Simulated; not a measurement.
System: InSe, space group P-6m2 (No. 187).

Structure:
```xyz
8
Lattice="4.0355 0.0000 0.0000 -2.0178 3.4949 0.0000 0.0000 0.0000 16.6224" Properties=species:S:1:pos:R:3 pbc="T T T"
In    0.0000    0.0000    9.7078
In    0.0000    0.0000    6.9145
In    0.0000    2.3299   15.2258
In    0.0000    2.3299    1.3966
Se    2.0178    1.1650   13.9404
Se    2.0178    1.1650    2.6820
Se    0.0000    2.3299   10.9918
Se    0.0000    2.3299    5.6305
```

Input of one of the runs behind the figure:
```
crystal:
  lattice:
    - [4.0355109139, 0.0, 0.0]
    - [-2.017755457, 3.4948549687, 0.0]
    - [0.0, 0.0, 16.6223543881]
  atoms:
    - { symbol: In, position: [0.0, 0.0, 0.5840233375] }
    - { symbol: In, position: [0.0, 0.0, 0.4159766625] }
    - { symbol: In, position: [0.3333333333, 0.6666666667, 0.9159829473] }
    - { symbol: In, position: [0.3333333333, 0.6666666667, 0.0840170527] }
    - { symbol: Se, position: [0.6666666667, 0.3333333333, 0.8386513091] }
    - { symbol: Se, position: [0.6666666667, 0.3333333333, 0.1613486909] }
    - { symbol: Se, position: [0.3333333333, 0.6666666667, 0.661267333] }
    - { symbol: Se, position: [0.3333333333, 0.6666666667, 0.338732667] }
basis:
  ecutwfc: 420
kpoints:
  mp_grid: { grid: [12, 12, 2] }
hamiltonian:
  xc: pbe
  dispersion: d3bj
scf:
  occupations: { method: gaussian, width: 0.01 }
output:
  forces: true
  stress: true
  eigenvalues: true
  write_density: true
  write_potential: true
  elf: true
  volumetric_format: npy
relax:
  adjacent_minimum: "off"
  f_tol: 0.005
  max_steps: 80
  cell: { stress_tol: 0.05 }
```

Command:
```bash
dft run input.yaml --threads 2 --pin off --max-ram 5120MiB --backend cpu --events-out ev --progress --plain --runs-dir out
```

Method: third-order Birch-Murnaghan fit to density functional energies at scaled volumes of the given relaxed cell, shape and atoms relaxed at each volume (as far as symmetry leaves them free); energies count from the fitted minimum; plane waves with PAW datasets, Γ-centred k mesh. Level: PBE with D3(BJ), no spin polarisation.

wave cutoff 420 eV; k mesh 12×12×2; occupations Gaussian; smearing width 0.01 eV.

Describe the result: the energy above the minimum and pressure against volume. The volume takes the values 25.788, 26.667, 27.546, 28.425, 29.304, 30.183, 31.062, 32.235 Å³/atom.

A third-order Birch–Murnaghan fit gives V0 = 29.32 Å³/atom, B0 = 24 GPa. The energy above the minimum is 49.0 meV/atom at volume 25.788 Å³/atom and 15.3 meV/atom at 32.235 Å³/atom; the lowest computed point is at volume 29.304 Å³/atom (−0.2 meV/atom), and no other minimum shows. The pressure falls from 5.28 GPa at volume 25.788 Å³/atom to −1.30 GPa at 32.235 Å³/atom, and changes sign near 29.3 Å³/atom.

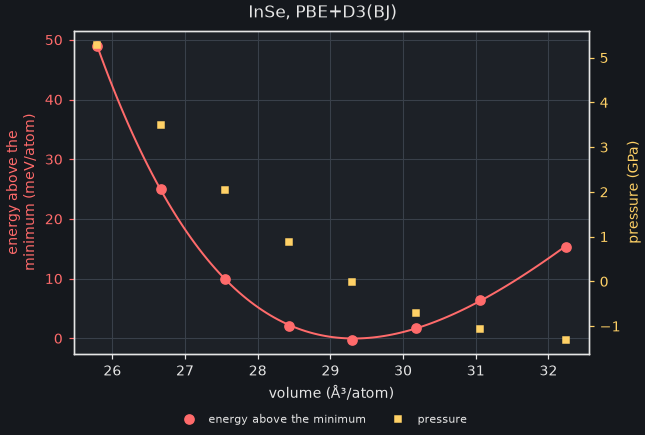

Limits of the calculation: a crossing between the sampled k points may be missed; pressure derivative unusual.

Time and hardware: 7 of the runs behind this (PBE+D3(BJ) fixed-volume relaxation; inputs of 8 atoms) took 61 to 95 s of wall time each (median 71 s), on 2 threads of Intel Xeon 6975P-C (Granite Rapids). The hosts were shared with other jobs. The program was a development build.
